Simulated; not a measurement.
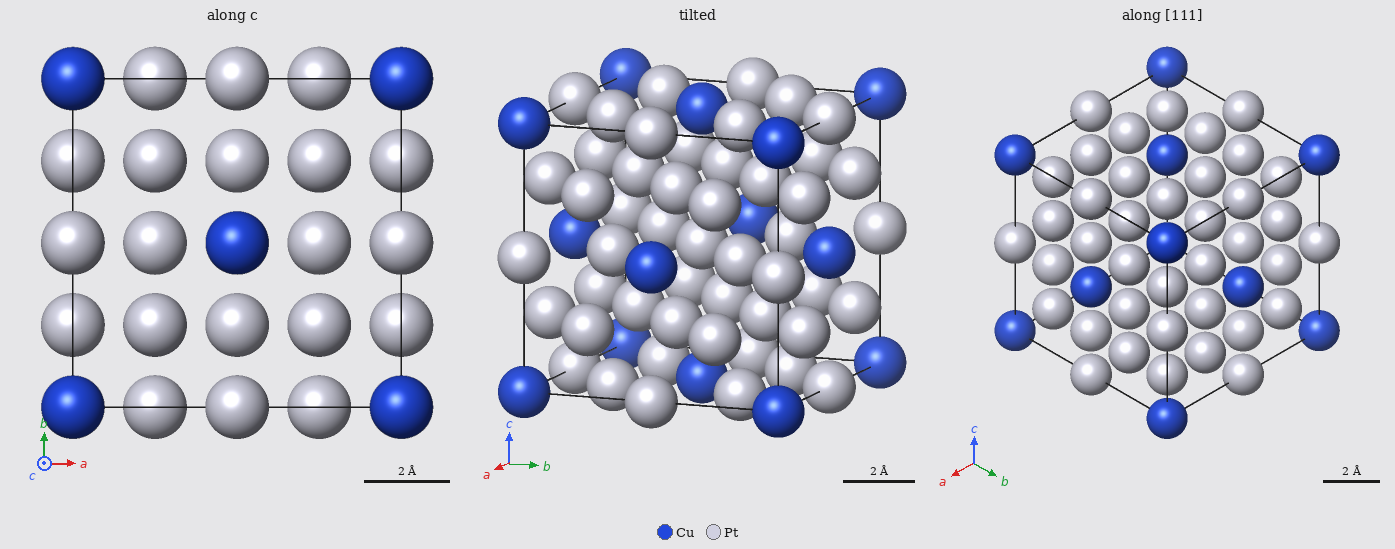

Figure: spheres-only view along the c axis, slightly off an axis and along [111]. The edges of the conventional unit cell are marked. Cell: a = 7.806 Å, b = 7.806 Å, c = 7.806 Å, α = 90.00°, β = 90.00°, γ = 90.00°.

What can be read from this drawing?

The formula is CuPt₇. Its lattice is face-centred cubic, its space group Fm-3m (No. 225). There are 32 atoms in the cell: 4 Cu, 28 Pt. Each Cu atom is coordinated by twelve Pt in a cuboctahedral arrangement at about 2.8 Å. Pt takes two kinds of site: 4b with twelve Pt in a cuboctahedral arrangement at about 2.8 Å; 24d with ten Pt and two Cu in a cuboctahedral arrangement (about 2.8 Å to Pt, 2.8 Å to Cu).

Provenance: a structure as deposited in the Crystallography Open Database. A relaxation with DFT r2SCAN, scalar-relativistic, plane waves, PAW gave the geometry drawn.

Cost: the r2SCAN cell relaxation behind this (8 atoms in its input) needed 2.3 min (wall time) on one thread of Intel Xeon Platinum 8375C (Ice Lake), with a peak memory of 1 GiB. The host was shared, and the program was a development build.
